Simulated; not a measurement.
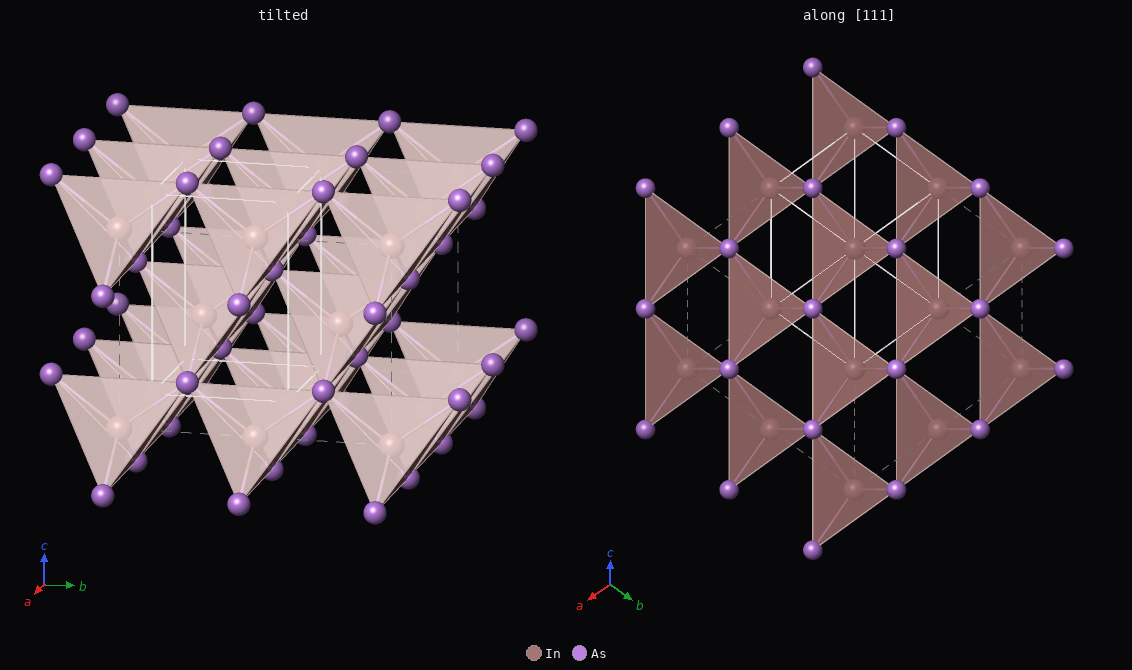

This polyhedral model is shown slightly off an axis and along [111]. A block of 2×2×1 cells is shown, with one conventional unit cell in solid outline. Some atoms of the next cells are drawn as well.

It has the composition InAs. The symmetry is that of I-4m2 (No. 119), on a body-centred tetragonal lattice. Cell content 2 In, 2 As; Z = 2. The polyhedra are InAs4 tetrahedra; they share corners. Each In atom has four As in a tetrahedral arrangement around it. Each As atom has four In in a tetrahedral arrangement around it. The bonds build a three-dimensional framework.

The structure comes from a structure as deposited in the Crystallography Open Database. The cell was then strained or its atoms displaced on purpose. It went into a calculation with the program.

At this level of theory the run's own cell isn't at rest (compressed, at 10 GPa), so its distances can differ from those at equilibrium, the more so the softer the solid.

The PBE single point behind this (2 atoms in its input) needed 9.4 s (wall time) on one thread of Intel Xeon 6975P-C (Granite Rapids), with a peak memory of 0.58 GiB. The host was shared, so the time is rough. The program was a development build.
